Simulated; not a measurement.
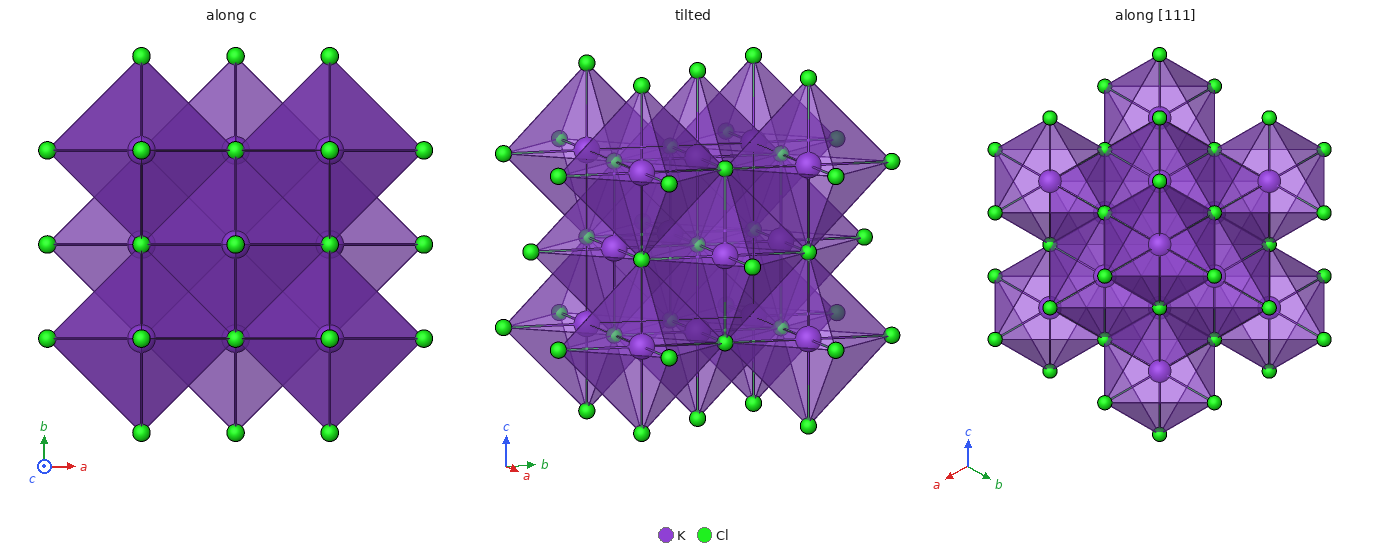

Crystal structure, polyhedral style, seen along the c axis, slightly off an axis and along [111]. The frame is the conventional unit cell; atoms at its boundary are shown with their periodic copies. A few atoms beyond the faces are included.

- Its composition is KCl.
- The symmetry is that of Fm-3m (No. 225), on a face-centred cubic lattice.
- Prototype: rock salt (NaCl type).
- With Z = 4, the cell contains 4 K, 4 Cl.
- The polyhedra are KCl6 octahedra; they share corners and edges.
- K sits among six Cl in an octahedral arrangement. Cl is linked to six K in an octahedral arrangement.
- The bonds build a three-dimensional framework.

The initial geometry was a structure based on an entry of the Crystallography Open Database. This is the structure after a relaxation with DFT PBE, scalar-relativistic, plane waves, PAW.

Time and hardware: a run of the PBE cell relaxation behind this (2 atoms in its input) took 0.58 s of wall time on 4 threads of AMD EPYC 9R45 (Zen 5), with a peak memory of 0.37 GiB. The host was shared with other jobs. The program was a development build.
